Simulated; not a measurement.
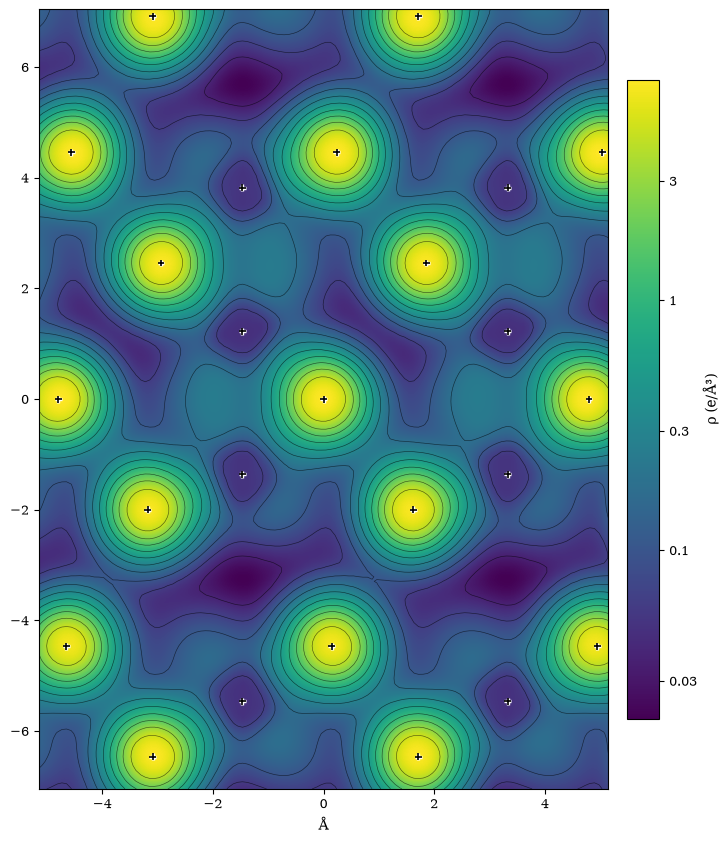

The valence electron density on a plane through atoms (crosses mark nuclei in the plane).

Theory: DFT r2SCAN, plane waves, PAW.

Candidates:
A. CsAuBr3, a = 7.76 Å, b = 7.76 Å, c = 11.31 Å, α = 90.00°, β = 90.00°, γ = 90.00°. Space group I4/mmm.
B. Pt, a = 2.76 Å, b = 2.76 Å, c = 4.79 Å, α = 90.00°, β = 90.00°, γ = 120.00°. Space group P6₃/mmc; a cell that goes back to a database of computed crystals (as listed there, or changed since), not necessarily the ambient phase.
C. Al2O3, a = 4.80 Å, b = 4.80 Å, c = 13.39 Å, α = 90.00°, β = 90.00°, γ = 120.00°. Space group R-3; a cell that goes back to a database of computed crystals (as listed there, or changed since), not necessarily the ambient phase.

Question: Which system is this?

Answer: Candidate C: Al2O3 on the (100) plane of the conventional cell, which holds Al and O. Al–O (1.83 Å): the density is about 0.7 e/Å³ at the midpoint. Al–O (1.91 Å): ρ is about 0.58 e/Å³ halfway.

Timing: 3 timed runs behind this (inputs of 2 to 10 atoms) took 4.4 to 61 s of wall time each, on one thread of AMD EPYC 7R43 (Zen 3) or Arm Neoverse V2. The hosts were shared, and the program was a development build.
